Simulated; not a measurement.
A periodic structure is given below.

```cif
data_structure
_symmetry_space_group_name_H-M 'P 63/m m c'
_symmetry_Int_Tables_number 194
_cell_length_a 2.4650
_cell_length_b 2.4650
_cell_length_c 6.7384
_cell_angle_alpha 90.000
_cell_angle_beta 90.000
_cell_angle_gamma 120.000
_cell_volume 35.46
loop_
_atom_site_label
_atom_site_type_symbol
_atom_site_symmetry_multiplicity
_atom_site_Wyckoff_symbol
_atom_site_fract_x
_atom_site_fract_y
_atom_site_fract_z
_atom_site_occupancy
C1 C 2 b 0.00000 0.00000 0.75000 1
C2 C 2 d 0.33333 0.66667 0.75000 1
```

Before looking at a picture, describe the arrangement of atoms.

Answer. The element is carbon. The lattice is primitive hexagonal and the space group P6_3/mmc (No. 194). It belongs to the family called graphite type. The cell holds four atoms. Each C atom is coordinated by three C in a trigonal planar arrangement at 1.42 Å. The bonds build C layers parallel to (001).

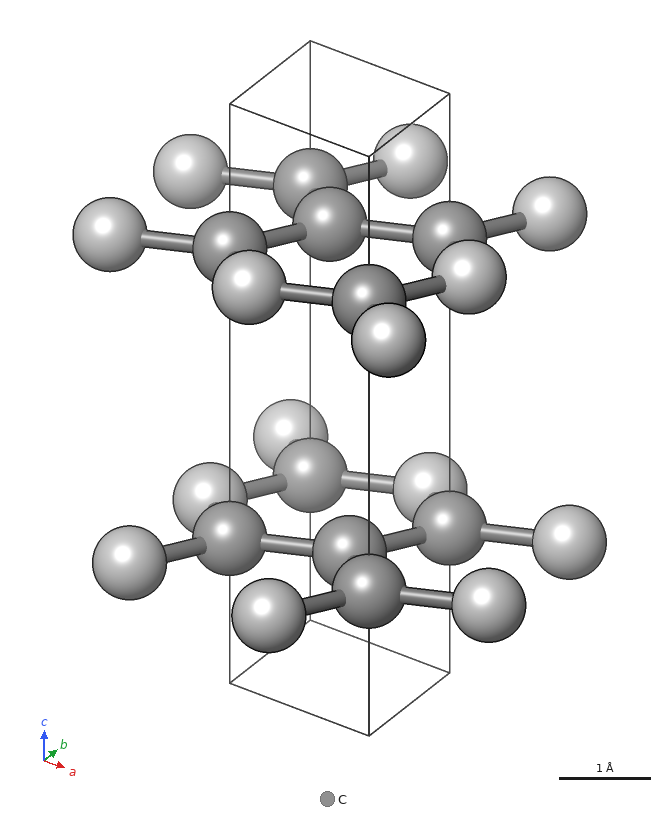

The image is a ball-and-stick drawing of a crystal, viewed slightly off an axis. The conventional unit cell is drawn as a box. Neighbours across the faces are drawn wherever a bond reaches them, in fainter colours. Colours: carbon grey.

Origin of the cell: a structure as deposited in the Crystallography Open Database. Earlier steps of the study, as a rule a relaxation of our own, may have changed the cell and positions, so they can lie some per cent off the listed ones. It was run through an electronic-structure code as a DFT input.

Timing: the PBE+D3(BJ) single point behind this (8 atoms in its input) took 5.2 s of wall time on 2 threads of Arm Neoverse V2, with a peak memory of 0.42 GiB. Launch command: `dft run input.yaml --threads 2 --pin off --max-ram 5120MiB --backend cpu --events-out ev --progress --plain --runs-dir out`. The host was shared, so the time is rough. The program was a development build.
